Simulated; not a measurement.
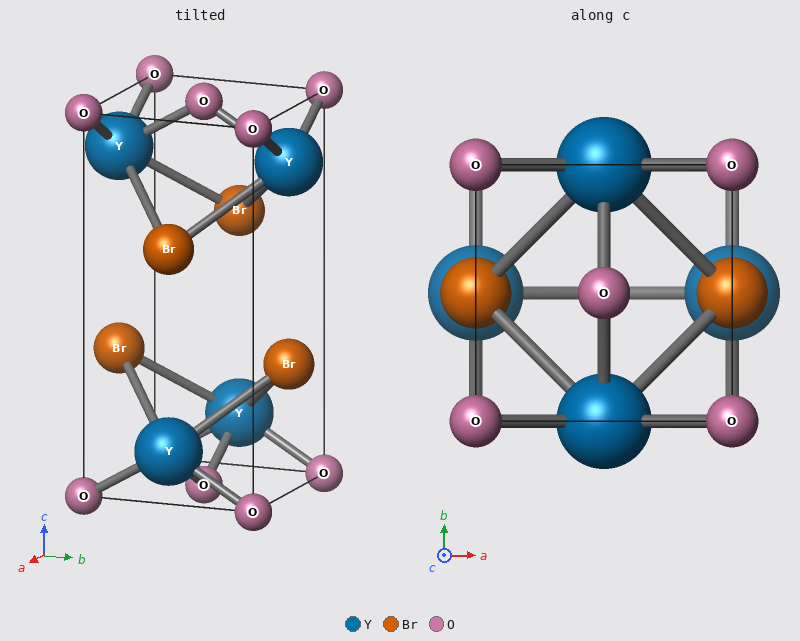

A ball-and-stick picture of a crystal structure, seen slightly off an axis and along the c axis. Atoms at the boundary of the conventional unit cell (the box) are drawn once for each face, edge or corner they touch.

YBrO, PbFCl type, space group P4/nmm (No. 129), a = 3.833 Å, b = 3.833 Å, c = 8.206 Å, α = 90.00°, β = 90.00°, γ = 90.00°. Its origin is a structure listed in the Materials Project. Earlier steps of the study, as a rule a relaxation of our own, may have changed the cell and positions, so they can lie some per cent off the listed ones. The program was used for an electronic-structure calculation on it.

This one geometry was computed with an electronic-structure code (DFT, plane waves, PAW) at six levels of theory: PBE with spin-orbit coupling, dielectric-dependent PBE0 (fraction 1/eps_inf of PBE), HSE06, r2SCAN0, PBE and LDA.

Which level gives the highest pressure at this volume, and what does that say about its equilibrium volume?

Answer. Highest: PBE with spin-orbit coupling (2.4 GPa) and PBE (2.4 GPa), which points to the largest equilibrium volume. Lowest, with the smallest volume: LDA (-4.1 GPa). Levels within 0.5 GPa of each other can't be told apart.

How does the band gap change with the level of theory?

Answer. LDA: a gap of 4.15 eV, direct; PBE with spin-orbit coupling: a gap of 4.28 eV, direct; PBE: a gap of 4.39 eV, direct; HSE06: a gap of 5.63 eV, direct; dielectric-dependent PBE0 (fraction 1/eps_inf of PBE): a gap of 6.23 eV, direct; r2SCAN0: a gap of 6.71 eV, direct.

Collect the results in a table.

Answer.
| level | cutoff (eV) | k-mesh of the run's cell | gap (eV) | pressure (GPa) |
| --- | --- | --- | --- | --- |
| PBE with spin-orbit coupling | 420 | 6×6×4 | 4.28 | 2.4 |
| dielectric-dependent PBE0 (fraction 1/eps_inf of PBE) | 420 | 4×4×2 | 6.23 | 0.7 |
| HSE06 | 420 | 4×4×2 | 5.63 | 0.5 |
| r2SCAN0 | 500 | 4×4×2 | 6.71 | 0.0 |
| PBE | 420 | 6×6×4 | 4.39 | 2.4 |
| LDA | 420 | 6×6×4 | 4.15 | -4.1 |

Gaps are taken on the k-mesh, the band path or extra points of each run.

Run times: 6 timed runs behind this (inputs of 6 atoms) took 2.5 to 58 s of wall time each (median 28 s), on 4 threads of Arm Neoverse V1. Among them: LDA single point, 2.5 s; PBE band structure, 4.3 s; HSE06 single point, 38 s; r2SCAN0 single point, 57 s. Launch command: `dft run input.yaml --threads 4 --pin off --max-ram 5529MiB --backend cpu --events-out ev --progress --plain --runs-dir out`. This isn't a like-for-like benchmark. The hosts were shared, and the program was a development build.
